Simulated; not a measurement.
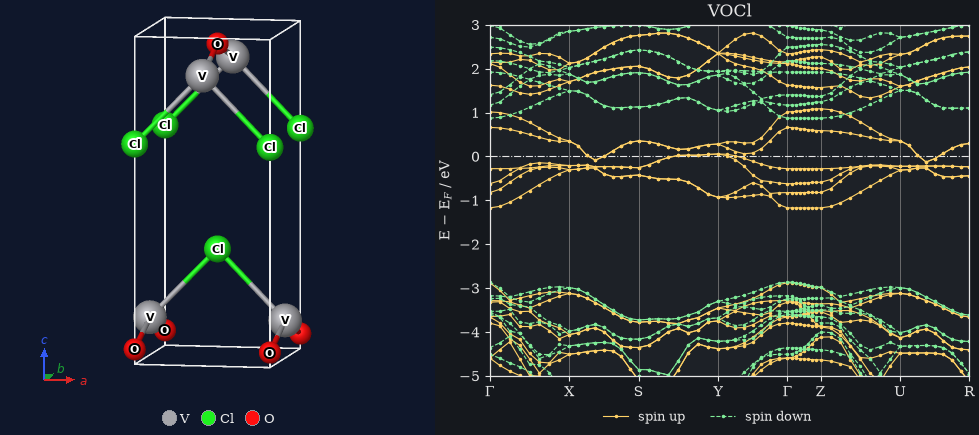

Band structure, beside the structure. Energies are counted from the Fermi level. The path runs straight from each named point to the next.

The input:

```yaml
crystal:
  lattice:
    - [3.3, 0.0, 0.0]
    - [0.0, 3.78, 0.0]
    - [0.0, 0.0, 7.91]
  atoms:
    - { symbol: V, position: [0.5, 0.0, 0.8852], spin: 2.0 }
    - { symbol: V, position: [0.0, 0.5, 0.1148], spin: 2.0 }
    - { symbol: Cl, position: [0.0, 0.0, 0.6721] }
    - { symbol: Cl, position: [0.5, 0.5, 0.3279] }
    - { symbol: O, position: [0.0, 0.0, 0.0458] }
    - { symbol: O, position: [0.5, 0.5, 0.9542] }
kpoints:
  mp_grid: { grid: [8, 7, 4] }
  band_path:
    path:
      - [0.0, 0.0, 0.0]
      - [0.5, 0.0, 0.0]
      - [0.5, 0.5, 0.0]
      - [0.0, 0.5, 0.0]
      - [0.0, 0.0, 0.0]
      - [0.0, 0.0, 0.5]
      - [0.5, 0.0, 0.5]
      - [0.5, 0.5, 0.5]
    npoints: 8
scf:
  occupations: { method: fermi_dirac, width: 0.05 }
hamiltonian:
  xc: pbesol
  pseudopotentials: { kind: all_electron, lapw: { basis_error: 0.002 } }
magnetization:
  spin_polarized: true
output:
  forces: true
  stress: true
  eigenvalues: true
```

System: VOCl, space group Pmmn (No. 59), 6 atoms in the cell.

Computed with an electronic-structure code: PBEsol, all-electron LAPW, collinear spin, ferromagnetic start, no spin-orbit coupling, 8×7×4 k mesh, Fermi-Dirac smearing of 0.05 eV.

**Metal or insulator? Look at both spins.**

A half-metal: spin-up bands cross the Fermi level, while the spin-down bands leave a gap of 3.73 eV along the path around it. The cell's moment is 4.0 μB, a whole number as a half-metal requires.

**Which levels at S lie nearest to the Fermi level?**

At S the nearest levels lie 0.26 eV below and 0.35 eV above the Fermi level.

The run ends ferromagnetic, with 4.00 μB a cell. Semilocal functionals often make such compounds metallic where correlation or magnetic order opens a gap, which also shifts bond lengths. The magnetic state is the one that this start led to; another may lie lower. Bands are joined in order of energy, so crossings between the computed points show as kinks or gaps. In reduced coordinates of the cell that was run, X is (0.5, 0, 0), S is (0.5, 0.5, 0), Y is (0, 0.5, 0), Z is (0, 0, 0.5), U is (0.5, 0, 0.5) and R is (0.5, 0.5, 0.5).

The PBEsol band structure behind this (6 atoms in its input) took 98 s of wall time on 4 threads of Arm Neoverse V2, with a peak memory of 1.5 GiB. Launch command: `dft run input.yaml --threads 4 --pin off --max-ram 14336MiB --backend cpu --events-out ev --progress --plain --runs-dir out`. The host was shared, and the program was a development build.
